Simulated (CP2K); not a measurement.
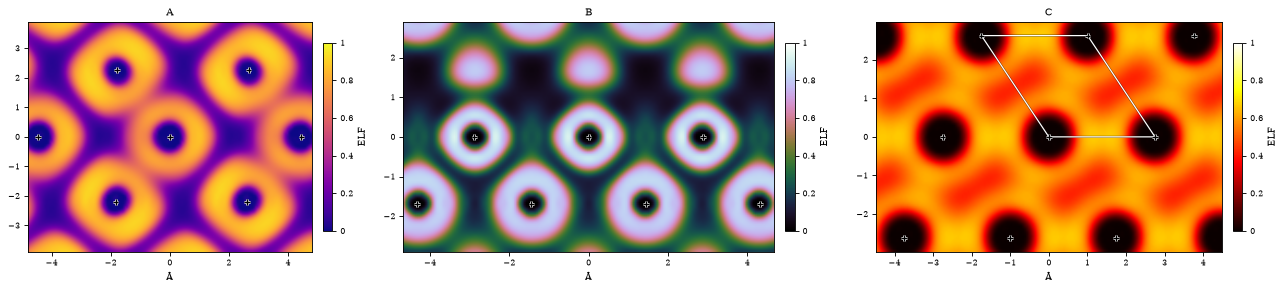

The ELF of 3 systems, each on a plane through atoms (crosses mark nuclei in the plane).

These are results of CP2K, Kohn-Sham DFT of a periodic cell, PBE, GTH-PBE with UZH-TZVP basis, not measurements.

System 1: Al, the (101̄) plane of the conventional cell. Space group P-1; a structure from a database of computed crystals, not necessarily the ambient phase; changed on purpose from its base cell (cell strained at random at fixed volume); computed pressure about 4 GPa in this cell.

```xyz
1
Lattice="0.7598 1.2868 2.2315 0.9835 -2.5701 0.0000 1.0667 1.2832 -2.2315" Properties=species:S:1:pos:R:3 pbc="T T T"
Al    1.4050    0.0000    0.0000
```

System 2: Te, the (101) plane of the conventional cell. Space group P1; changed on purpose from its base cell (atoms moved at random by about 0.05 A); not relaxed (largest force 0.3 eV/Å).

System 3: TaN, the (110) plane of the conventional cell. Space group P-6m2.

Which map belongs to which system?

Panel A is system 2, Te: the plane holds Te. Te–Te (2.87 Å): the ELF peaks at about 0.80 between the atoms, as expected for localised, covalent bonding. Panel B is system 3, TaN: the plane holds Ta and N. Ta–N (2.23 Å): the ELF peaks at about 0.85 in the valence shell of N, 0.6 Å from its nucleus, and is about 0.20 at the midpoint: no shared electron pair shows on this line. Panel C is system 1, Al: the plane holds Al. Al–Al (2.75 Å): the ELF peaks at about 0.65 between the atoms.

Cost: 3 timed runs behind this (PBE single point) took 16 s to 2.7 min of wall time each, on one thread of Arm Neoverse V1 or Intel Xeon Platinum 8488C (Sapphire Rapids). Launch command of the longest: `OMP_NUM_THREADS=1 cp2k.psmp -i tan_scf.inp -o tan_scf.out`. The hosts were shared with other jobs.
